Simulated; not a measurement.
Here is a crystal structure:

```
CELL_PARAMETERS angstrom
2.83730 0.00000 0.00000
0.00000 2.98626 0.00000
0.00000 0.00000 4.05910
ATOMIC_POSITIONS crystal
Ti 0.00000 0.00000 0.00000
Al 0.50000 0.50000 0.50000
```

**Summarise the structure in words.**

The structure is one of TiAl. The structure has Pmmm (No. 47) symmetry and a primitive orthorhombic lattice. Atoms per cell: 2 (1 Ti, 1 Al).

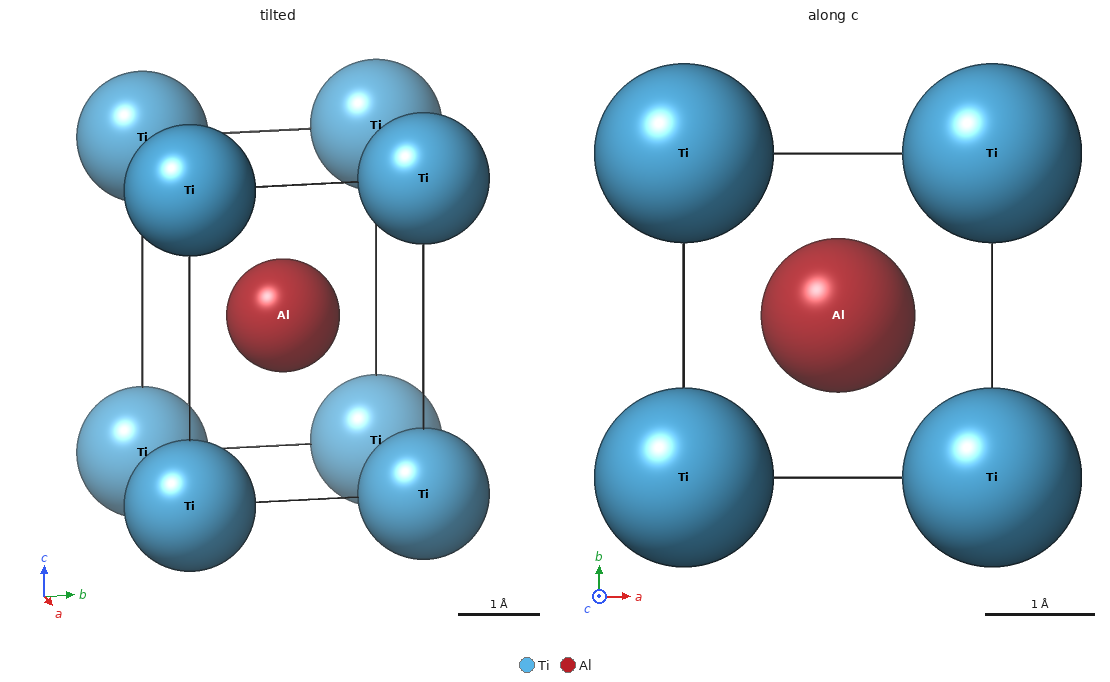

This spheres-only model is shown slightly off an axis and along the c axis. Thin lines show the conventional unit cell, with boundary atoms drawn in all their periodic places. Colours: titanium blue, aluminium red.

Its origin is a structure as deposited in the Crystallography Open Database. The cell was then strained or its atoms displaced on purpose. It was the input of a calculation with the program.

At this level of theory the run's own cell isn't at rest (stretched, at -6 GPa), so its distances can differ from those at equilibrium, the more so the softer the solid.

Run time: the PBE single point behind this (2 atoms in its input) took 11 s (wall time) on one thread of Arm Neoverse V1, with a peak memory of 0.48 GiB. The host was shared with other jobs. The program was a development build.
